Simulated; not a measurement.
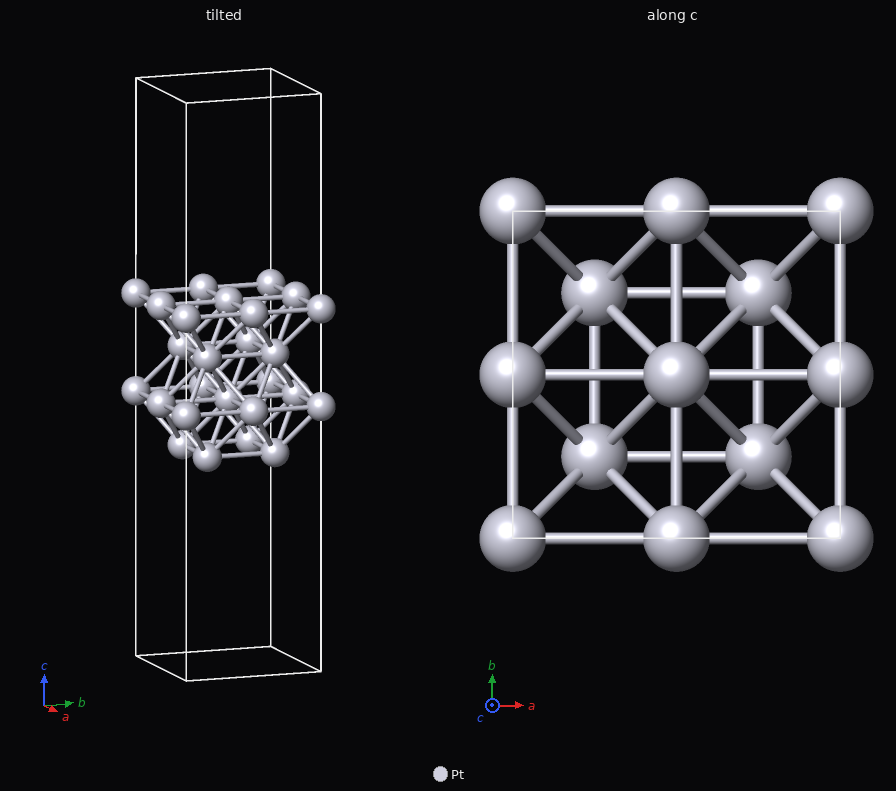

The figure gives a ball-and-stick picture of the atoms, viewed slightly off an axis and along the c axis. The simulation cell is outlined; an atom on or near a face, edge or corner is repeated at each equivalent position. Cell: a = 5.615 Å, b = 5.615 Å, c = 22.955 Å, α = 90.00°, β = 90.00°, γ = 90.00°.

- The element is platinum.
- The cell holds 16 atoms.
- The bonds build Pt layers parallel to (001).

It goes back to a measured structure from the Crystallography Open Database, from which, or from its relaxed cell, a slab was cut. The atoms were relaxed in a fixed cell with DFT PBE, scalar-relativistic, plane waves, PAW, but for eight held in place.

Timing: a run of the PBE relaxation behind this took 67 s of wall time on 4 threads of Intel Xeon Platinum 8488C (Sapphire Rapids). Shared host; development build.
